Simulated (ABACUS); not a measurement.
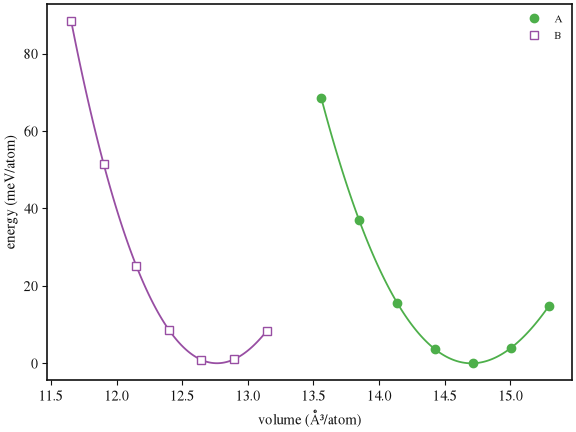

The figure compares two calculations of the energy against volume, each curve from its own zero. The first is for TiRu, space group Pm-3m (No. 221).

The cell holds 2 atoms.

Method: DFT in plane waves or numerical atomic orbitals with pseudopotentials, no spin polarisation; energies at scaled volumes of the given cell, shape and fractions fixed, counted from the fit's minimum, third-order Birch-Murnaghan fit (ABACUS 3.10.1). Level: PBE.

k mesh 9×9×9; occupations Fermi–Dirac; smearing width 0.05 eV; potentials PseudoDojo NC SR 0.4.1 PBE standard; wave cutoff 1361 eV; density cutoff 5442 eV; program settings basis DZP.

In the second, Ti is replaced by Si on all its sites, which gives SiRu in the same structure.

### Which of A and B is the second calculation, and what did the change do?

B. The equilibrium volume falls from 14.70 to 12.77 Å³/atom (−13 %) and the bulk modulus rises from 215 to 250 GPa (+16 %).

For both, limits of the calculation: home made orbitals.

V0 and the bulk modulus come from third-order Birch–Murnaghan fits.

Cost: 16 timed runs behind this (PBE equation of state; inputs of 2 atoms) needed 3.8 to 47 s of wall time each (median 6.4 s), on 4 MPI ranks of AMD EPYC 7B13 (Zen 3). Launch command: `OMP_NUM_THREADS=1 mpirun -np 4 abacus > log`. The hosts were shared, so the times are rough.
